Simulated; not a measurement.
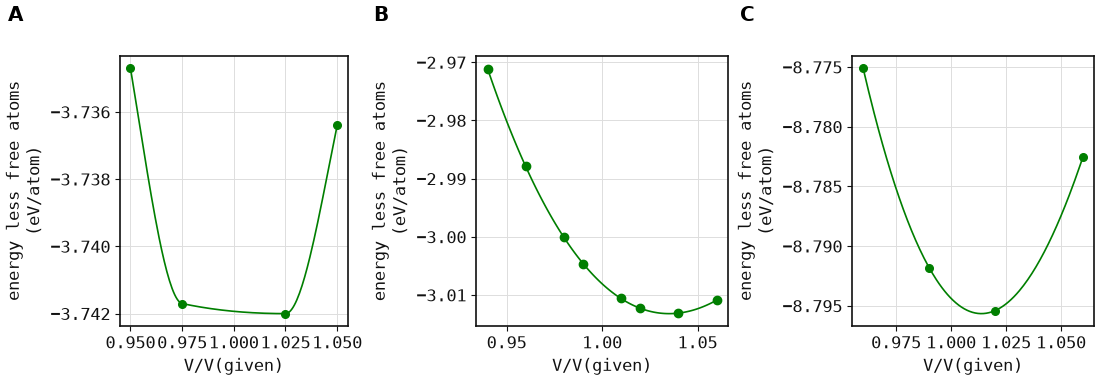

Each panel shows the energy less free atoms against V/V(given) for one of these solids: BN, P6_3/mmc (No. 194), 9.0 Å³/atom; SrGaSiH, P3m1 (No. 156), 19.0 Å³/atom; ZnSe, F-43m (No. 216), 22.8 Å³/atom.

How it was computed, with an electronic-structure code: periodic Kohn-Sham DFT of a crystal at fixed atoms, scaled to the stated factor times the given cell; pressure positive in compression, energy less spherical unpolarised free atoms. Level: PBE.

> Match the panels to the solids.

A is SrGaSiH (energy less free atoms from −3.7420 eV/atom to −3.7347 eV/atom); B is ZnSe (energy less free atoms from −3.0131 eV/atom to −2.9711 eV/atom, V0 23.56 Å³/atom, B0 56.9 GPa); C is BN (energy less free atoms from −8.7954 eV/atom to −8.7751 eV/atom).

For BN, limits of the calculation: the atomic fractions, and in a volume scan the shape, are frozen while scaling, which makes layered, chain and framework solids too stiff.

For SrGaSiH, limits of the calculation: the atomic fractions, and in a volume scan the shape, are frozen while scaling, which makes layered, chain and framework solids too stiff.

Time and hardware: 16 timed runs behind this (inputs of 2 to 4 atoms) took 16 to 67 s of wall time each (median 20 s), on one thread of various Arm Neoverse and Intel Xeon processors. The hosts were shared, and the program was a development build.
